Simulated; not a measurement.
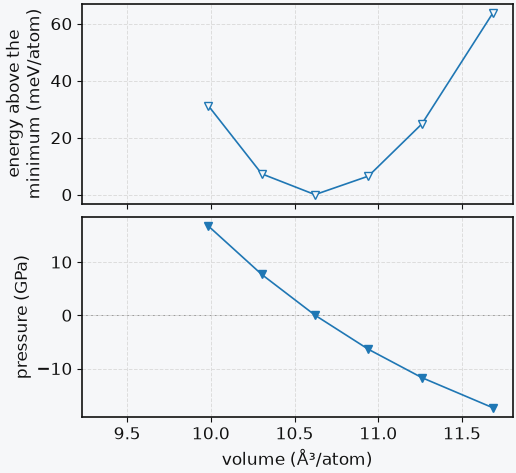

The plot gives the computed energy above the minimum and pressure against volume for RhO₂, space group P4_2/mnm (No. 136).

Cell as given: a = 4.528 Å, b = 4.528 Å, c = 3.108 Å, α = 90.00°, β = 90.00°, γ = 90.00°; 6 atoms.

Calculation: third-order Birch-Murnaghan fit to density functional energies at scaled volumes of the given relaxed cell, shape and atoms relaxed at each volume (as far as symmetry leaves them free); energies count from the fitted minimum; plane waves with PAW datasets, Γ-centred k mesh. Level: PBE, no spin polarisation.

wave cutoff 420 eV; k mesh 8×8×12; occupations Gaussian; smearing width 0.1 eV.

The points at volume 9.348 Å³/atom and 9.666 Å³/atom are left out of the plot. What values does the calculation give there?

```json
{"volume (Å³/atom)": "9.348", "energy above the minimum (meV/atom)": "142.2", "pressure (GPa)": "40.45"}
{"volume (Å³/atom)": "9.666", "energy above the minimum (meV/atom)": "74.9", "pressure (GPa)": "27.60"}
```

Limits of the calculation: no spin polarisation, a magnetic state may lie lower.

Wall time of the runs with 6 atoms in the input, where recorded: PBE fixed-volume relaxation (7 runs), 35 to 55 s each; PBE cell relaxation, 77 s. They ran on one thread of Arm Neoverse V2. Each time covers all that its run computed. The hosts were shared, so the times are rough. The program was a development build.
